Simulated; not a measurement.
**Run report: Ti12H4N12Cl5, single-point calculation (part 1 of 3)**

System: Ti12H4N12Cl5 (slab, 33 atoms in the cell).
Method: DFT PBE+D3(BJ), scalar-relativistic, plane waves, PAW, spin-polarised.

The structure derives from an entry of the Crystallography Open Database. It belongs to a series of runs on one base structure; here: the whole at its places in the relaxed adsorbed structure. Figures and captions count atoms from 1; the log counts them from 0 in places.

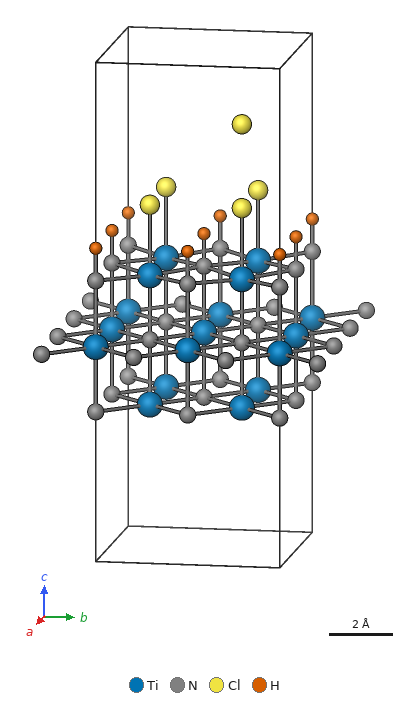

Fig. 1: The structure as given in the input (ball-and-stick view of the cell of the calculation, with the vacuum cut short, seen slightly off an axis; bonded neighbours outside the cell are drawn too).

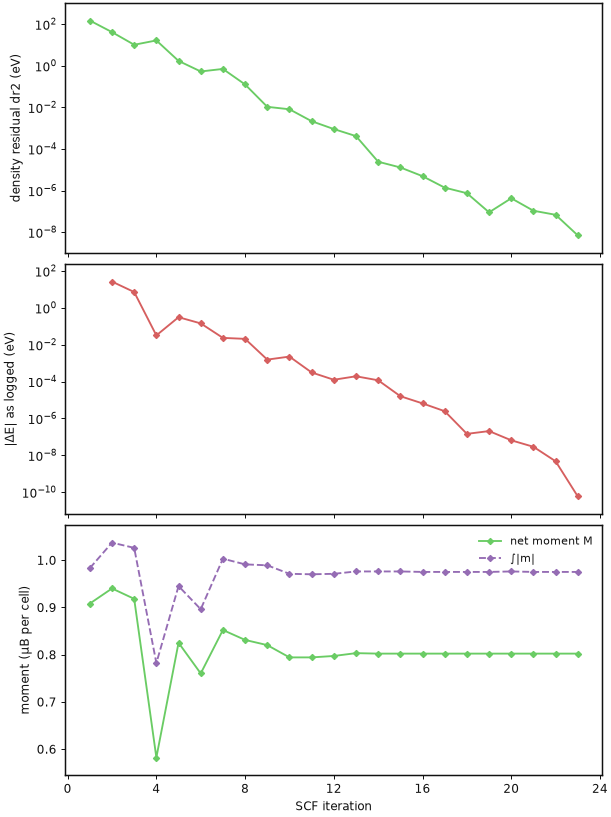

Fig. 2: Convergence of the self-consistent field: density residual dr2, size of the energy change and magnetic moment against the SCF iteration. The residual comes down, with one marked jump up, by a factor of about 5, at step 20. The net moment goes from 0.9 to 0.8 μB per cell.

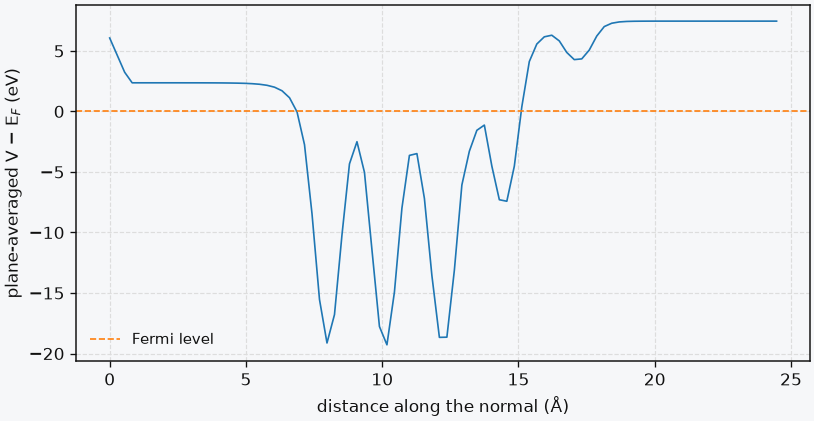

Fig. 3: Plane average of the electrostatic potential energy of an electron across the cell, from the Fermi level. The vacuum level lies 7.46 eV above the Fermi level on the upper side and 2.37 eV on the lower.

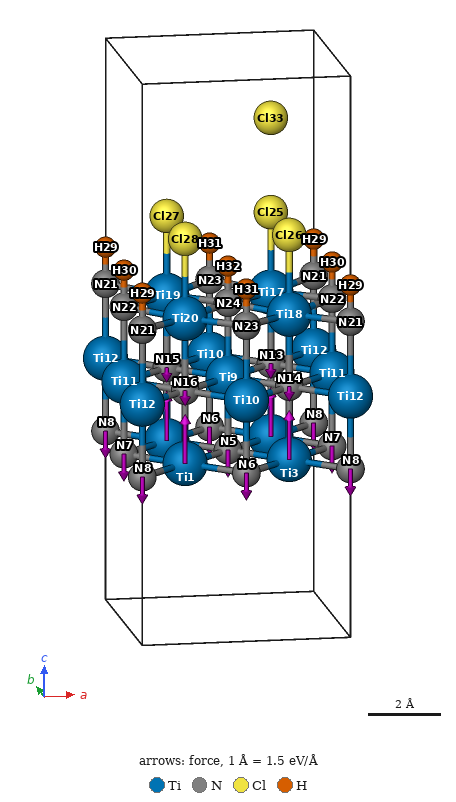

Fig. 4: Forces on the atoms as pink arrows (ball-and-stick view of the cell of the calculation, with the vacuum cut short, seen slightly off an axis; atoms are numbered from 1 in the order of the input); the smallest are left out. The largest act on Ti1 (2.16 eV/Å); Ti2, Ti3 (2.15 eV/Å); Ti4 (2.15 eV/Å); N5, N6, N7, N8 (1.21 eV/Å), among others. The geometry is not a stationary point of this energy.

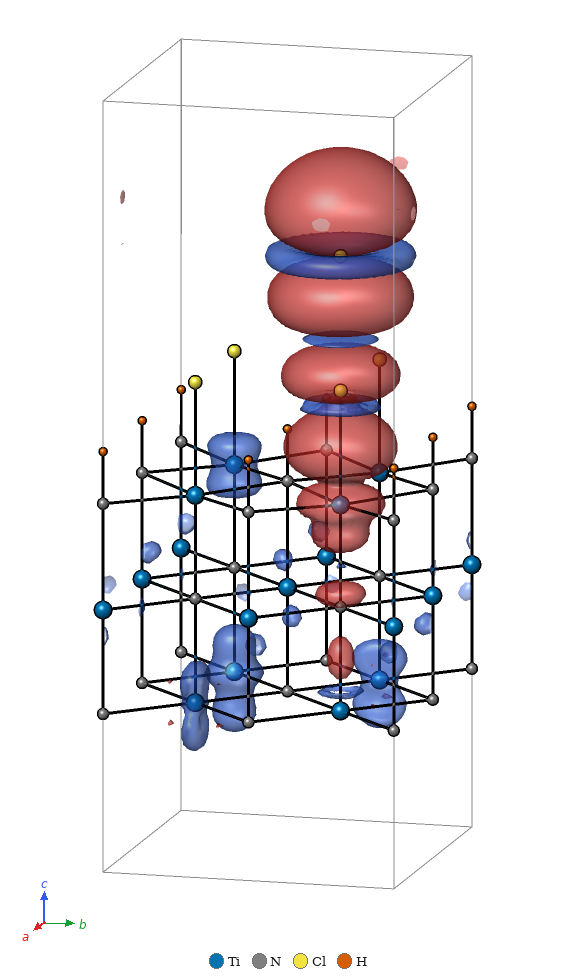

Fig. 5: Isosurfaces of the magnetisation density (up minus down) at +0.002 (red) and −0.002 e/Å³ (blue), seen slightly off an axis. Sticks mark near contacts. The spin density sits on Cl: +0.6 μB in one cell of 33 atoms: a single local moment. The cell of the calculation (33 atoms) carries 0.8 μB net. The fields are those of the smooth PAW valence density.

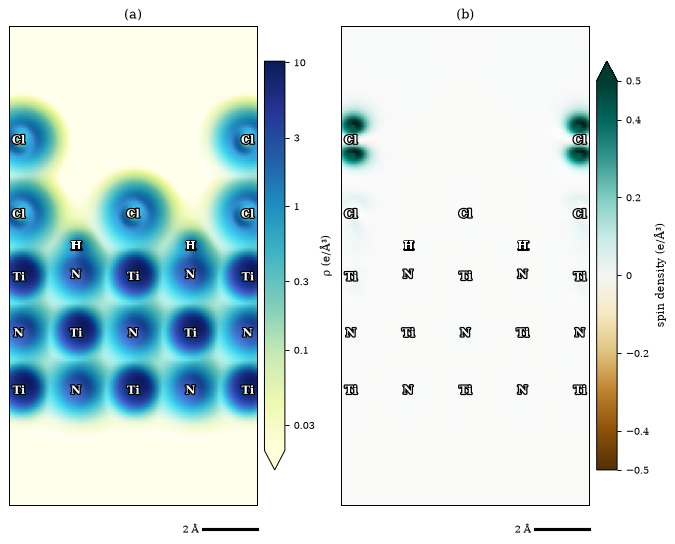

Fig. 6: (a) valence charge density (pseudo); (b) spin density (up minus down) on the (11̄0) plane of the calculation cell, a cut from vacuum to vacuum. Atoms in the plane: Ti, N, Cl and H. N–H (1.05 Å): ρ is about 2.7 e/Å³ halfway. Ti–N (2.06 Å): the density is about 0.57 e/Å³ at the midpoint. Ti–Cl (2.31 Å): ρ at the midpoint is about 0.56 e/Å³. Ti–N (2.15 Å): the density is about 0.44 e/Å³ at the midpoint. The density dies away to nearly zero in the vacuum. The spin density sits on Cl: +0.6 μB in one cell of 33 atoms: a single local moment. The cell of the calculation (33 atoms) carries 0.8 μB net.

The input that produced these results follows, with the program's output.

Input file:
```yaml
crystal:
  lattice:
    - [5.9476498272, 0.0, 0.0]
    - [0.0, 5.9476498272, 0.0]
    - [0.0, 0.0, 24.7456235249]
  atoms:
    - { symbol: Ti, position: [0.25, 0.25, 0.3232894896] }
    - { symbol: Ti, position: [0.25, 0.75, 0.3232894896] }
    - { symbol: Ti, position: [0.75, 0.25, 0.3232894896] }
    - { symbol: Ti, position: [0.75, 0.75, 0.3232894896] }
    - { symbol: "N", position: [0.5, 0.5, 0.3232894896] }
    - { symbol: "N", position: [0.5, 0.0, 0.3232894896] }
    - { symbol: "N", position: [0.0, 0.5, 0.3232894896] }
    - { symbol: "N", position: [0.0, 0.0, 0.3232894896] }
    - { symbol: Ti, position: [0.5, 0.5, 0.4082666073] }
    - { symbol: Ti, position: [0.5, 0.0, 0.4082666073] }
    - { symbol: Ti, position: [0.0, 0.5, 0.4082666073] }
    - { symbol: Ti, position: [0.0, 0.0, 0.4082666073] }
    - { symbol: "N", position: [0.75, 0.75, 0.4082666073] }
    - { symbol: "N", position: [0.75, 0.25, 0.4082666073] }
    - { symbol: "N", position: [0.25, 0.75, 0.4082666073] }
    - { symbol: "N", position: [0.25, 0.25, 0.4082666073] }
    - { symbol: Ti, position: [0.75, 0.75, 0.4917037976] }
    - { symbol: Ti, position: [0.75, 0.25, 0.4926863747] }
    - { symbol: Ti, position: [0.25, 0.75, 0.4926863747] }
    - { symbol: Ti, position: [0.25, 0.25, 0.4925031608] }
    - { symbol: "N", position: [-5.0438e-06, -5.0438e-06, 0.4951242985] }
    - { symbol: "N", position: [-5.0438e-06, 0.5000050438, 0.4951242985] }
    - { symbol: "N", position: [0.5000050438, -5.0438e-06, 0.4951242985] }
    - { symbol: "N", position: [0.5000050438, 0.5000050438, 0.4951242985] }
    - { symbol: Cl, position: [0.75, 0.75, 0.5848981943] }
    - { symbol: Cl, position: [0.75, 0.25, 0.5851674842] }
    - { symbol: Cl, position: [0.25, 0.75, 0.5851674842] }
    - { symbol: Cl, position: [0.25, 0.25, 0.5852065181] }
    - { symbol: H, position: [0.0002289648, 0.0002289648, 0.5377064382] }
    - { symbol: H, position: [0.0002289648, 0.4997710352, 0.5377064382] }
    - { symbol: H, position: [0.4997710352, 0.0002289648, 0.5377064382] }
    - { symbol: H, position: [0.4997710352, 0.4997710352, 0.5377064382] }
    - { symbol: Cl, position: [0.75, 0.75, 0.6948376352], spin: 0.67 }
basis:
  ecutwfc: 420
kpoints:
  mp_grid: { grid: [3, 3, 1] }
hamiltonian:
  xc: pbe
  dispersion: d3bj
scf:
  occupations: { method: gaussian, width: 0.1 }
output:
  forces: true
  eigenvalues: true
  populations: true
  write_density: true
  volumetric_format: npy
magnetization:
  spin_polarized: true
efield:
  axis: 3
  dipole_correction: true
  ramp_width: 0.04
```

Command:
```bash
dft run input.yaml --threads 8 --pin off --max-ram 20480MiB --backend cpu --events-out ev --progress --plain --runs-dir out
```

The program's output:
```
Engine: dft, x86_64-unknown-linux-gnu
Pseudopotentials: kind: paw
Pseudopotential: Ti, paw, valence charge 12, recommended cutoff 420 eV (normal), Ti.paw
Pseudopotential: N, paw, valence charge 5, recommended cutoff 420 eV (normal), N.paw
Pseudopotential: Cl, paw, valence charge 7, recommended cutoff 420 eV (normal), Cl.paw
Pseudopotential: H, paw, valence charge 1, recommended cutoff 420 eV (normal), H.paw
Functional definition: PBE
  parameter kappa = 0.804
  parameter beta = 0.06672455060314922
  exchange = pbe_x(kappa = kappa, mu = beta*pi^2/3)
  correlation = pbe_c(beta = beta)
Crystal: 33 atoms, lattice volume = 875.365 Å³
Basis set: ecut = 420 eV, 17059 PW (Γ), exchange–correlation on 80×80×360 points (8 copies of the dense FFT grid, shifted against one another)
Bands: 155, of which v1, the nominal top of the filled ones, is band 122 counted from 1 (121 counted from 0)
Symmetry: 8 space group operations
k-points: 3 of 9
Non-local potential: Ti, projectors of the file, l = 0: 3, l = 1: 2, l = 2: 3, l = 3: 1
Non-local potential: N, projectors of the file, l = 0: 2, l = 1: 2, l = 2: 1
Non-local potential: Cl, projectors of the file, l = 0: 2, l = 1: 2, l = 2: 2
Non-local potential: H, projectors of the file, l = 0: 2, l = 1: 1
PAW form: soft (Blöchl's): semilocal exchange-correlation on the pseudo side does not see the compensation charge
PAW one-centre angular grid: Ti, 590 points (default); XC on 64 Gauss nodes
PAW one-centre angular grid: N, 110 points (default); XC on 64 Gauss nodes
PAW one-centre angular grid: Cl, 110 points (default); XC on 64 Gauss nodes
PAW one-centre angular grid: H, 110 points (default); XC on 64 Gauss nodes
Initial density: superposition of atomic densities (neutral atoms: chi_scale 0, normalization atom)
Starting moments: Σ|m| = 0.67 μB on 1 of 33 sites
Initial wavefunctions: pseudopotential atomic-orbital guess
Functional: x = pbe(κ = 0.804, μ = 0.2195149727645171), c = pbe(β = 0.06672455060314922)
```

Cost: the PBE+D3(BJ) single point behind this (33 atoms in its input) took 17 s on 8 threads of Intel Xeon 6975P-C (Granite Rapids), with a peak memory of 3.4 GiB. The host was shared with other jobs. The program was a development build.
